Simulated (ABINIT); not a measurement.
Scan of the k-point mesh.
LuAs (Fm-3m, 2 atoms in the cell); Kohn-Sham DFT of a periodic cell, PBE, JTH PAW PBE v2.0 in ABINIT 10.8.3; cutoff 625.86 eV, Fermi–Dirac smearing of 0.05 eV.
ΔE is the free energy less its value at the densest setting, 10×10×10.
Dashed lines or grey bands mark the tolerance: 1 meV/atom.
Values: 3×3×3, 5×5×5, 6×6×6 and 10×10×10.

### How do the results converge (to 1 meV/atom)?

The free energy at the last setting but one, 6×6×6, is still more than 1 meV/atom from the densest setting's value, so the scan doesn't show it converged. It is off by 130 meV/atom at 3×3×3, 9.6 meV/atom at 5×5×5 and 3.6 meV/atom at 6×6×6 (always above it). The system is metallic at this level, and the Fermi surface makes the k-point sum converge slowly and unevenly.

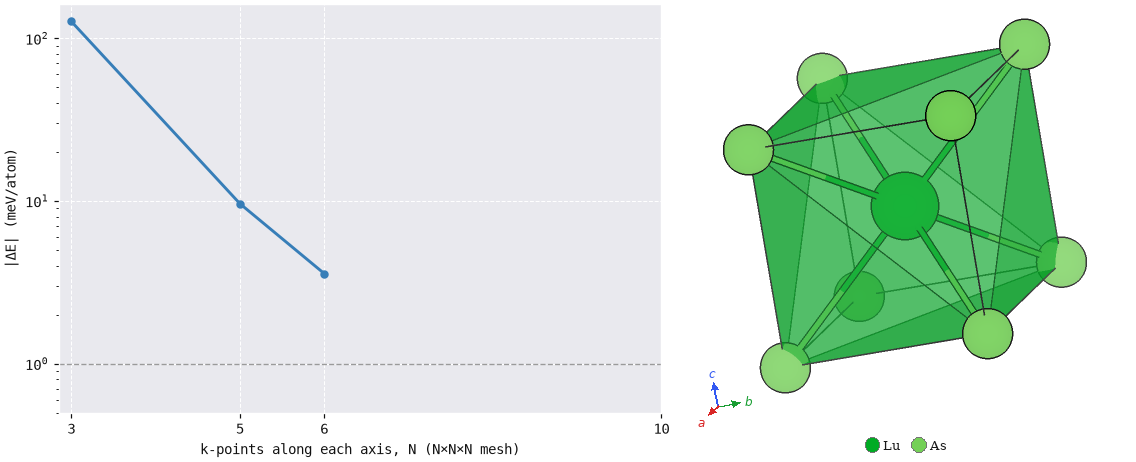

Beside the plot: the structure.

Time and hardware: 4 timed runs behind this (PBE single point; inputs of 2 atoms) took 21 s to 2.6 min of wall time each, on one thread of Arm Neoverse V1. Launch command: `abinit run.abi > log 2>&1`. The hosts were shared with other jobs, which can slow a run.
